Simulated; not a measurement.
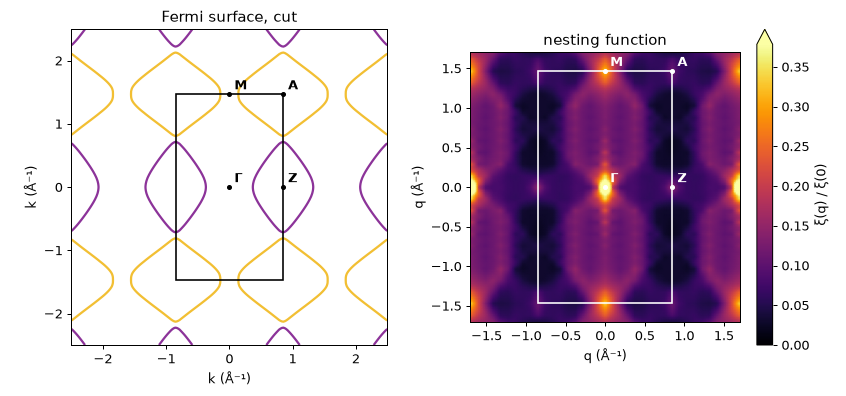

HgPd in space group P4/mmm: a cut of the Fermi surface and the nesting function ξ(q) = Σ δ(ε_k) δ(ε_k+q) over all sheets (each δ a Gaussian as wide as the level changes between mesh points, at least 0.03 eV; heights depend on it), both in the plane through Γ, Z and M.

Method: DFT PBE, spin-orbit coupling, plane waves, PAW; levels and slopes on a dense k mesh at the converged density. Non-magnetic. With an inversion centre and no moment every band is doubly degenerate; a pair is shown and named once. The levels come from a k mesh of 20×20×18 points. Cell and positions as given, without relaxation (residual pressure 7 GPa).

> Where is the strongest nesting away from q = 0?

The highest maximum lies at M, at q = (−0.50, −0.50, 0.00) in units of the primitive reciprocal vectors. It reaches 0.34 of the value at q = 0, against a mean of 0.09. A peak of ξ alone doesn't prove an instability there.

The mesh is coarse (steps of 0.10 Å⁻¹). Necks and pockets thinner than about two mesh steps aren't resolved, so separate pockets may in truth be joined.

The run behind this (2 atoms in its input) took 9.2 min (wall time) on one thread of Arm Neoverse N1. The command was `dft run input.yaml --threads 1 --pin off --max-ram 3072MiB --backend cpu --events-out ev --progress --plain --runs-dir out`. The host was shared, so the time is rough. The program was a development build.
